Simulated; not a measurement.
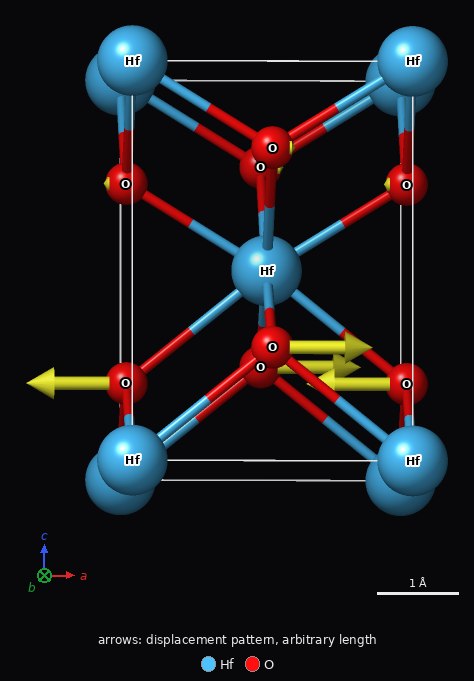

Normal modes of solid HfO₂ relaxed at 18 GPa, space group P4₂/nmc (No. 137), at the zone centre. The optical levels lie at 118 (×2), 189 (×2), 247, 259, 340, 471 (×2), 525 (×2), 642, 702 (×2), 722 cm⁻¹. One mode is drawn. The yellow arrows are the displacements of the atoms (eigenvector over the root of the mass), of arbitrary overall length and sign. Style: ball-and-stick. Shown: the cell of the calculation, from a free direction.

Theory: DFT PBEsol, scalar-relativistic, plane waves, PAW. Settings: plane-wave cutoff 420 eV; k-point mesh 6 × 6 × 6; occupations fixed; target pressure 18 GPa; no spin polarisation.

Frequencies are those without the non-analytic (LO–TO) term.

Question: To which level does it belong?

Answer: The level at 525 cm⁻¹. This is the E_g mode (doubly degenerate; one member of the set is drawn), optical level 7 of 10, counted from below, Raman-active by symmetry. The Hf atoms stay at rest; atoms of one kind move against one another, with no net shift of their sublattice.

Cost: the PBEsol phonon run behind this took 3.1 min of wall time on one thread of Intel Xeon 6975P-C (Granite Rapids), with a peak memory of 1.5 GiB. Launch command: `dft run input.yaml --threads 1 --pin off --max-ram 3072MiB --backend cpu --events-out ev --progress --plain --runs-dir out`. The host was shared with other jobs. The program was a development build.
